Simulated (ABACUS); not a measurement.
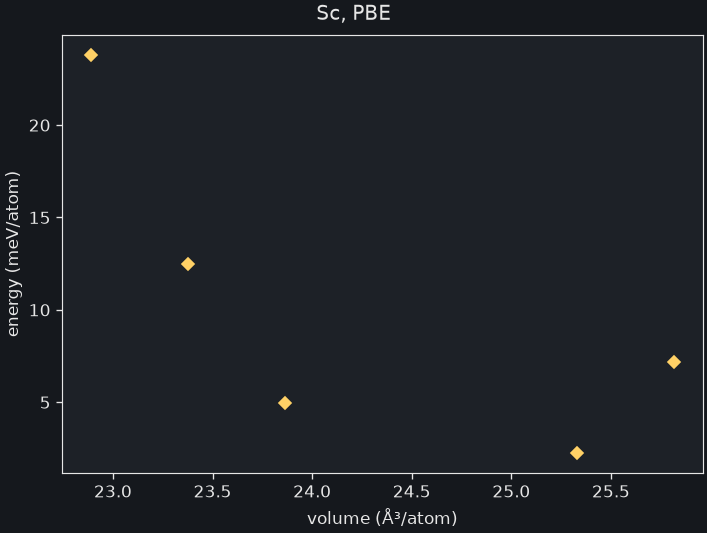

Plotted: energy against volume for Sc, space group P-1 (No. 2).

Structure:
```yaml
crystal:
  lattice:
    - [3.20196, 0.00000, 0.00000]
    - [1.50211, 2.84414, 0.00000]
    - [1.54899, 0.92645, 2.67418]
  atoms:
    - { symbol: Sc, position: [0.00000, 0.00000, 0.00000] }
```

Calculation (ABACUS 3.10.1): DFT in plane waves or numerical atomic orbitals with pseudopotentials, no spin polarisation; energies at scaled volumes of the given cell, shape and fractions fixed, counted from the fit's minimum, third-order Birch-Murnaghan fit. Level: PBE.

- k mesh: 10×10×10
- occupations: Fermi–Dirac
- smearing width: 0.05 eV
- potentials: PseudoDojo NC SR 0.4.1 PBE standard
- wave cutoff: 1075 eV
- density cutoff: 4299 eV
- program settings: basis pw

The points at volume 24.35 Å³/atom and 24.84 Å³/atom are left out of the plot. What values does the calculation give there?

```tsv
volume (Å³/atom)	energy (meV/atom)
24.35	0.90
24.84	0.09
```

Note: the atomic fractions, and in a volume scan the shape, are frozen while scaling, which makes layered, chain and framework solids too stiff.

Time and hardware: 8 timed runs behind this (PBE equation of state) took 30 s to 3.5 min of wall time each (median 30 s), on 4 MPI ranks of Intel Xeon Platinum 8488C (Sapphire Rapids). Launch command: `OMP_NUM_THREADS=1 mpirun -np 4 abacus > log`. The hosts were shared, so the times are rough.
